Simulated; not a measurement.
Hf16O32F: single-point calculation (part 1 of 3)

System: Hf16O32F (defect cell, 49 atoms in the cell).
Method: DFT PBE, scalar-relativistic, plane waves, PAW, spin-polarised.

The structure derives from a Materials Project entry.

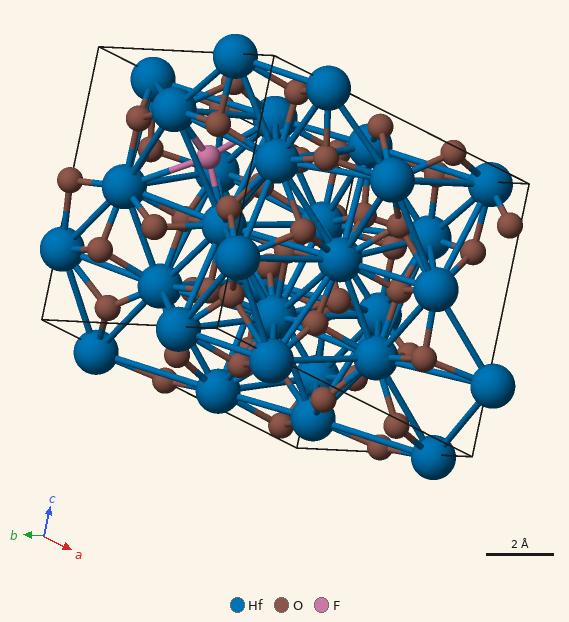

*The structure (ball-and-stick view of the cell of the calculation, seen at an oblique angle). An atom can appear more than once, as a periodic image.*

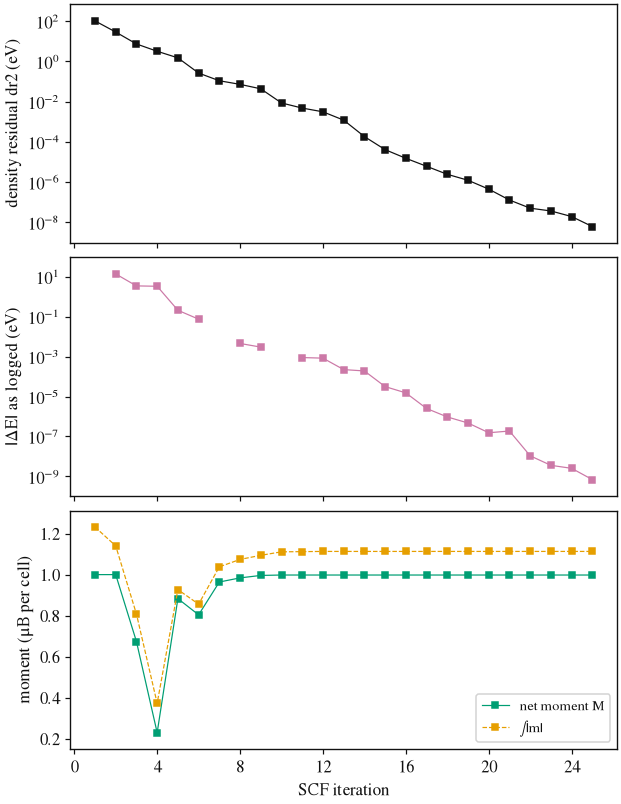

*Convergence of the self-consistent field: density residual dr2, size of the energy change and magnetic moment against the SCF iteration.*

The residual falls at every step. The net moment starts and ends at 1.0 μB per cell, with excursions between 0.2 and 1.0 on the way.

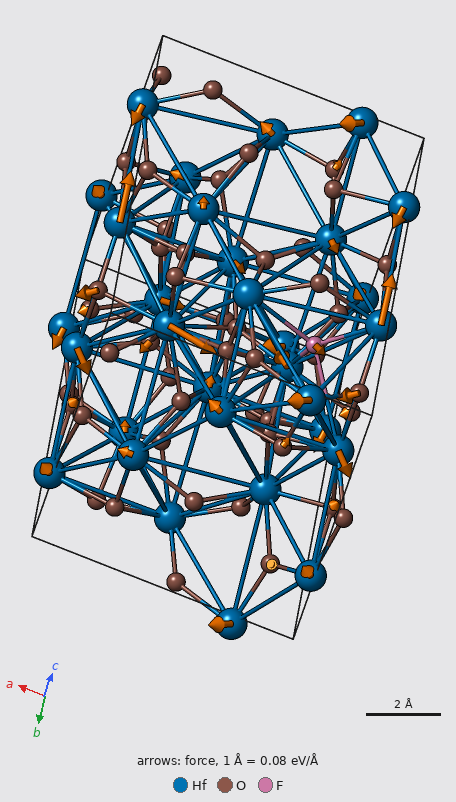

*Forces on the atoms as orange arrows (ball-and-stick view of the cell of the calculation, seen at an oblique angle); the smallest are left out.*

The largest act on Hf12 (0.12 eV/Å); Hf4 (0.12 eV/Å); Hf7, Hf16 (0.07 eV/Å); Hf6 (0.07 eV/Å), among others. Atoms are counted from 1 in the order of the input and aren't labelled in the picture. The geometry is not a stationary point of this energy.

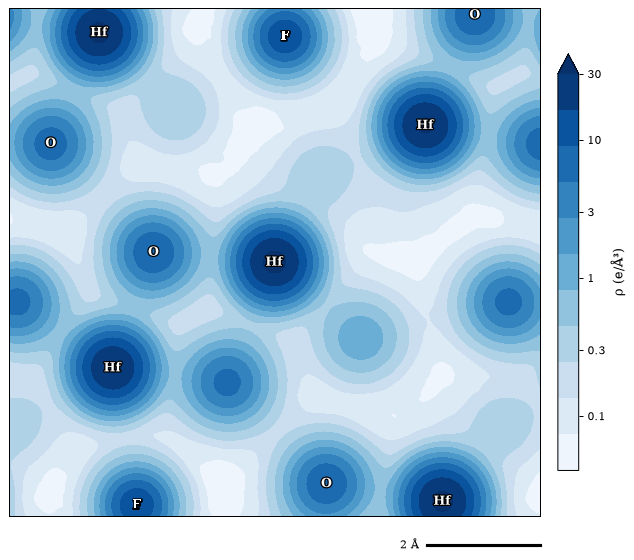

*Valence electron density on the (101̄) plane of the calculation cell.*

Hf–O (2.08 Å): ρ is about 0.77 e/Å³ halfway. Hf–O (2.15 Å): ρ is about 0.65 e/Å³ halfway. Away from the nuclei the density in this plane falls to 0.04 e/Å³ at its lowest. The fields are those of the smooth PAW valence density.

The input and output of the run follow.

Input:
```yaml
crystal:
  lattice:
    - [-5.080319, 5.164867, 4.890884]
    - [5.080319, -5.164867, 4.890884]
    - [5.080319, 5.164867, -4.890884]
  atoms:
    - { symbol: Hf, position: [0.0147775147, -0.0092383074, 0.2659952604] }
    - { symbol: Hf, position: [0.5033137469, 0.4896837394, 0.2620804326] }
    - { symbol: Hf, position: [0.5138527838, 0.0033989801, 0.7850697327] }
    - { symbol: Hf, position: [4.43837e-05, 0.5017610292, 0.7861018469] }
    - { symbol: Hf, position: [0.7594380269, 0.0185382767, 0.4988307802] }
    - { symbol: Hf, position: [0.2673989858, 0.5096070689, 0.4881215098] }
    - { symbol: Hf, position: [0.2289009644, 0.0191521453, 0.9876191055] }
    - { symbol: Hf, position: [0.7390679945, 0.5281932492, 0.9994827392] }
    - { symbol: Hf, position: [0.7307208475, 0.2316510335, 0.2284965033] }
    - { symbol: Hf, position: [0.2309105472, 0.7390752612, 0.2402296398] }
    - { symbol: Hf, position: [0.2263423262, 0.2175992767, 0.7130399886] }
    - { symbol: Hf, position: [0.7458615913, 0.71704549, 0.7098242426] }
    - { symbol: Hf, position: [0.0251576742, 0.2579208232, 0.0006865449] }
    - { symbol: Hf, position: [0.5192426545, 0.7462256225, -0.0098837281], spin: 0.5 }
    - { symbol: Hf, position: [0.5327341171, 0.2346830362, 0.4948234665] }
    - { symbol: Hf, position: [0.0328102213, 0.7433885203, 0.5112096406] }
    - { symbol: O, position: [0.9639918912, 0.4740778297, 0.0023439993] }
    - { symbol: O, position: [0.4547373819, 0.9553293, -0.0082085187] }
    - { symbol: O, position: [0.4746596854, 0.4525213638, 0.4940739115] }
    - { symbol: O, position: [0.9669905769, 0.9522191956, 0.4973406441] }
    - { symbol: O, position: [0.2870251876, 0.2839863224, -0.0081996421] }
    - { symbol: O, position: [0.7928235523, 0.7857202719, -0.0081297381] }
    - { symbol: O, position: [0.8006578347, 0.2907514528, 0.5055482276] }
    - { symbol: O, position: [0.2921999785, 0.7789041587, 0.5135794623] }
    - { symbol: O, position: [0.7566991149, 0.0006329317, 0.2446658523] }
    - { symbol: O, position: [0.2642618333, 0.5112441707, 0.2474099489] }
    - { symbol: O, position: [0.2651595454, 0.0080482793, 0.7489381926] }
    - { symbol: O, position: [0.7408094089, 0.4843334469, 0.7474461832] }
    - { symbol: O, position: [0.4865337607, 0.2263043264, 0.2415156381] }
    - { symbol: O, position: [0.9812813163, 0.7247321285, 0.2556992784] }
    - { symbol: O, position: [1.0131850431, 0.2570563688, 0.7475518609] }
    - { symbol: O, position: [0.5257103811, 0.7565966137, 0.7467091828], spin: 0.5 }
    - { symbol: O, position: [0.2905196314, 0.0923437598, 0.4909613741] }
    - { symbol: O, position: [0.7668223226, 0.5682482014, 0.4435014793] }
    - { symbol: O, position: [0.7864280491, 0.1245601141, 1.0091833635] }
    - { symbol: O, position: [0.2767068228, 0.6353706448, 1.0124820856], spin: 0.5 }
    - { symbol: O, position: [0.9922342715, 0.4625744808, 0.3530758497] }
    - { symbol: O, position: [0.490109406, 0.9600503015, 0.3405046119] }
    - { symbol: O, position: [0.4606857166, 0.4640662063, 0.819008064] }
    - { symbol: O, position: [0.9545438214, 0.9873428034, 0.8264876985] }
    - { symbol: O, position: [0.6171233845, 0.2980674675, 0.0195972283] }
    - { symbol: O, position: [0.1471430872, 0.876123413, 0.1162304352] }
    - { symbol: O, position: [0.1200999986, 0.2646317043, 0.4884986813] }
    - { symbol: O, position: [0.6236390667, 0.7726611274, 0.4957450933] }
    - { symbol: O, position: [0.1349068272, 0.1723295981, 0.1807912332] }
    - { symbol: O, position: [0.6249658576, 0.6465347662, 0.1622194093] }
    - { symbol: O, position: [0.6575474553, 0.1380543834, 0.6827613128] }
    - { symbol: O, position: [0.028789888, 0.7350706584, 0.759452546], spin: 0.5 }
    - { symbol: F, position: [0.2134068326, 0.5895685462, 0.7092467572], spin: 0.5 }
magnetization:
  spin_polarized: true
basis:
  ecutwfc: 420
  fft_grid_basis: typed
kpoints:
  mp_grid: { grid: [2, 2, 2] }
hamiltonian:
  xc: pbe
  pseudopotentials: { kind: paw }
scf:
  occupations: { method: gaussian, width: 0.05 }
output:
  forces: true
  stress: false
  eigenvalues: true
  bader: true
  write_density: true
  volumetric_format: npy
  populations: true
```

Launch command:
```bash
dft run input.yaml --threads 4 --pin off --max-ram 10240MiB --backend cpu --events-out ev --progress --plain --runs-dir out
```

Log:
```
Engine: dft, aarch64-unknown-linux-gnu
Pseudopotentials: kind: paw
Pseudopotential: Hf, paw, valence charge 26, recommended cutoff 420 eV (normal), Hf.paw
Pseudopotential: O, paw, valence charge 6, recommended cutoff 420 eV (normal), O.paw
Pseudopotential: F, paw, valence charge 7, recommended cutoff 420 eV (normal), F.paw
Functional definition: PBE
  parameter kappa = 0.804
  parameter beta = 0.06672455060314922
  exchange = pbe_x(kappa = kappa, mu = beta*pi^2/3)
  correlation = pbe_c(beta = beta)
Crystal: 49 atoms, lattice volume = 513.331 Å³
Basis set: ecut = 420 eV, 10089 PW (Γ), exchange–correlation on 120×120×120 points (8 copies of the dense FFT grid, shifted against one another)
Bands: 371, of which v1, the nominal top of the filled ones, is band 308 counted from 1 (307 counted from 0)
Symmetry: 1 space group operations
Space group: P1 (ITA 1), of the structure as read, at distance tolerance 8.0e-5 Å
Magnetic group: BNS 1.1 (UNI 1), of the structure as read, at distance tolerance 8.0e-5 Å
k-points: 8
Non-local potential: Hf, projectors of the file, l = 0: 3, l = 1: 2, l = 2: 2, l = 3: 3
Non-local potential: O, projectors of the file, l = 0: 2, l = 1: 2, l = 2: 1
Non-local potential: F, projectors of the file, l = 0: 2, l = 1: 2, l = 2: 1
PAW form: soft (Blöchl's): semilocal exchange-correlation on the pseudo side does not see the compensation charge
PAW one-centre angular grid: Hf, 590 points (default); XC on 64 Gauss nodes
PAW one-centre angular grid: O, 110 points (default); XC on 64 Gauss nodes
PAW one-centre angular grid: F, 110 points (default); XC on 64 Gauss nodes
Initial density: superposition of atomic densities (chi_scale 0.1, normalization cell, long waves kept (reshape's long-wave potential 0.26 eV rms))
Starting moments: Σ|m| = 2.5 μB on 5 of 49 sites
Initial wavefunctions: pseudopotential atomic-orbital guess
Functional: x = pbe(κ = 0.804, μ = 0.2195149727645171), c = pbe(β = 0.06672455060314922)
```

Timing: the run behind this (49 atoms in its input) needed 7.1 min on 4 threads of Arm Neoverse V1, with a peak memory of 4.8 GiB. The host was shared, so the time is rough. The program was a development build.
